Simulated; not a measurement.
The structure in question:

```
CELL_PARAMETERS angstrom
5.71537 0.00000 0.00000
0.00000 5.71537 0.00000
0.00000 0.00000 5.71537
ATOMIC_POSITIONS crystal
Al 0.00000 0.00000 0.00000
Cu 0.50000 0.00000 0.00000
Cu 0.25000 0.75000 0.75000
Cu 0.25000 0.25000 0.75000
Al 0.00000 0.50000 0.50000
Cu 0.50000 0.50000 0.50000
Cu 0.25000 0.25000 0.25000
Cu 0.25000 0.75000 0.25000
Al 0.50000 0.00000 0.50000
Cu 0.00000 0.00000 0.50000
Cu 0.75000 0.75000 0.25000
Cu 0.75000 0.25000 0.25000
Al 0.50000 0.50000 0.00000
Cu 0.00000 0.50000 0.00000
Cu 0.75000 0.25000 0.75000
Cu 0.75000 0.75000 0.75000
```

Interpret the file: composition, symmetry and coordination.

Answer. The formula is AlCu3. The structure has Fm-3m (No. 225) symmetry and a face-centred cubic lattice. The structure is of the kind named D0₃ (BiF₃ or Fe₃Al type). It has 16 atoms to the cell (4 Al, 12 Cu). Each Al has eight Cu in a cubic arrangement at 2.47 Å. Cu takes two kinds of site: 4b with eight Cu in a cubic arrangement at 2.47 Å; 8c with four Al and four Cu in a cubic arrangement (2.47 Å to Al, 2.47 Å to Cu). Some metal-metal contacts may not be counted. The bonds build a three-dimensional framework.

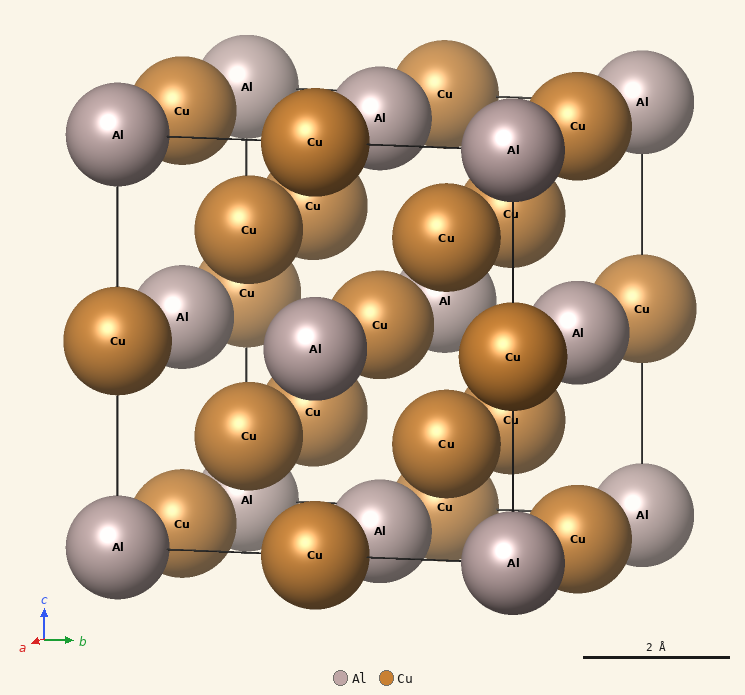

View slightly off an axis, drawn as a spheres-only model. Lines trace the edges of the conventional unit cell.

The structure was taken from a structure listed in the Materials Project. The cell was then strained or its atoms displaced on purpose. The program was used for an electronic-structure calculation on it.

At this level of theory the cell isn't at rest (compressed, at 6 GPa), so its distances can differ from those at equilibrium, the more so the softer the solid.

Run time: the r2SCAN single point behind this (4 atoms in its input) needed 24 s of wall time on one thread (processor not recorded). Command: `dft run input.yaml --threads 1 --pin off --max-ram 1331MiB --backend cpu --events-out ev --progress --plain --runs-dir out`. The program was a development build.
